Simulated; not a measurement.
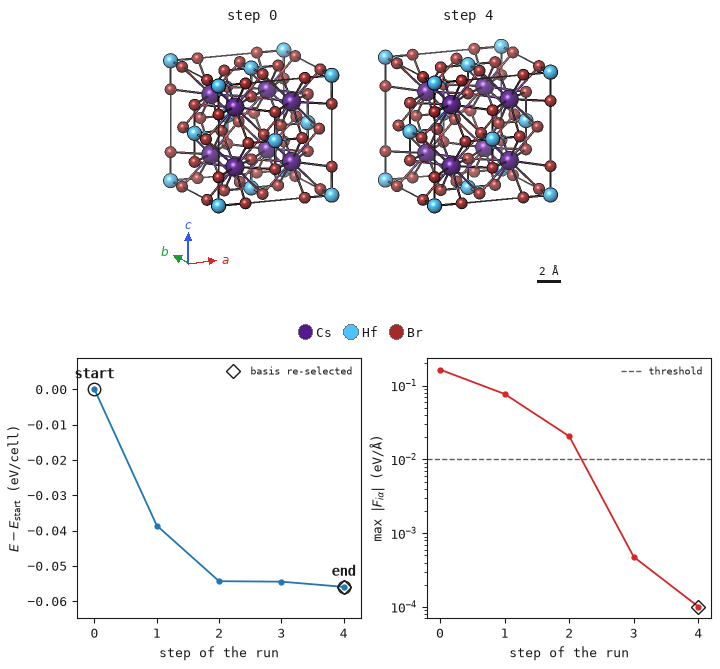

First and last geometry of a relaxation of solid Cs2HfBr6 (set up in Fm-3m), with the history of the run. Style: ball-and-stick. Shown: the conventional cell (4 times the calculation's cell), slightly off an axis. Lengths and directions refer to the drawn axes.

These are results of DFT PBE, scalar-relativistic, plane waves, PAW, not measurements.

Input
```yaml
crystal:
  lattice:
    - [0.0, 5.48243618, 5.48243618]
    - [5.48243618, 0.0, 5.48243618]
    - [5.48243618, 5.48243618, 0.0]
  atoms:
    - { symbol: Cs, position: [0.25, 0.25, 0.25] }
    - { symbol: Cs, position: [0.75, 0.75, 0.75] }
    - { symbol: Hf, position: [0.0, 0.0, 0.0] }
    - { symbol: Br, position: [0.76178229, 0.23821773, 0.76178229] }
    - { symbol: Br, position: [0.23821773, 0.23821773, 0.76178229] }
    - { symbol: Br, position: [0.76178229, 0.76178229, 0.23821773] }
    - { symbol: Br, position: [0.23821773, 0.76178229, 0.23821773] }
    - { symbol: Br, position: [0.23821773, 0.76178229, 0.76178229] }
    - { symbol: Br, position: [0.76178229, 0.23821773, 0.23821773] }
basis:
  ecutwfc: 420
kpoints:
  mp_grid: { grid: [4, 4, 4] }
hamiltonian:
  xc: pbe
scf:
  occupations: { method: gaussian, width: 0.02 }
output:
  forces: true
  stress: true
  eigenvalues: true
relax:
  adjacent_minimum: "off"
  f_tol: 0.01
  max_steps: 80
  cell: { stress_tol: 0.05 }
```

Command:
```bash
dft run input.yaml --threads 1 --pin off --max-ram 2048MiB --backend cpu --events-out ev --progress --plain --runs-dir out
```

> What do the curves and the structures tell?

It converged. After 3 accepted moves (4 points after the start) the energy has fallen by 55.9 meV per cell of the calculation. The largest force component goes from 0.16 to 0.0001 eV/Å. Pressure: 1.06 GPa at the start and 0.00 GPa at the end. The SCF was repeated once at an unchanged geometry on a basis and grid sized afresh for the cell, which shifted the energy by 1.5 meV per cell of the calculation at most. The largest moves relative to the cell, 0.042 Å, are those of Br4, Br5, Br6, Br7, Br8 and Br9. Br4 goes along +b. Cs and Hf stay in place. The volume changes by +7.5 %, with a = b = c 10.965 → 11.231 Å (+2.4 %). Among the contacts that change: Cs1–Br4 3.879 → 3.975 Å, Hf3–Br4 2.612 → 2.633 Å. The space group stays Fm-3m (No. 225). The run took 65 s on 1 thread of Intel(R) Xeon(R) Platinum 8488C (Sapphire Rapids), with other jobs on the host, peak memory 0.67 GiB.
